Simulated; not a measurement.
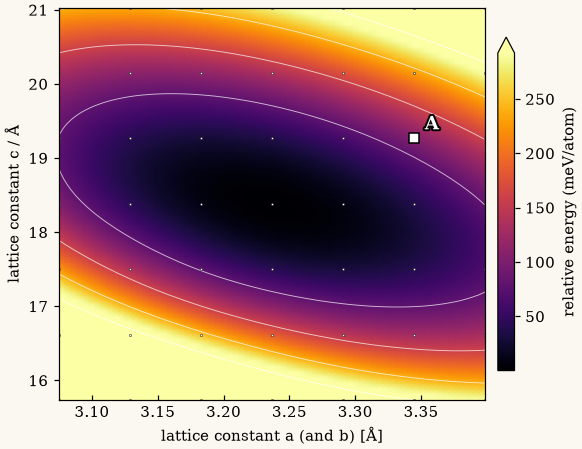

MoSe₂ (R3m, No. 160; 3 atoms in the cell). The energy is mapped over the lattice constants a and c of the conventional cell. First axis: lattice constant a (and b). Second axis: lattice constant c. Nothing is relaxed (fractional coordinates fixed). The scan uses a 7 × 7 grid. Points are written as (first, second). Energies are in meV/atom, from the lowest grid point. The band gap closes in part of the range. Level of theory: DFT PBEsol+D3(BJ), scalar-relativistic, plane waves, PAW. Settings: cutoff 420 eV, k-mesh 12×12×12, gaussian smearing 0.05 eV, no spin polarisation.

The picture shows a smooth colour map with a few white contour lines, dots at the grid points, one colour for all values above the top of the scale, the point A. Between grid points the surface is interpolated.

**Which way does the force act at A, and how strong is it?**

A, at (3.345 Å, 19.26 Å), is not a stationary point. The computed force is 920 meV/atom for each Å towards smaller values of lattice constant a (and b) and 111 meV/atom for each Å towards smaller values of lattice constant c.

PAW datasets: the set soft_1.

Timing: the run behind this (3 atoms in its input) took 12 min (wall time) on one thread of Intel Xeon 6975P-C (Granite Rapids). The command was `dft run input.yaml --threads 1 --pin off --max-ram 2048MiB --backend cpu --events-out ev --progress --plain --runs-dir out`. The host was shared, and the program was a development build.
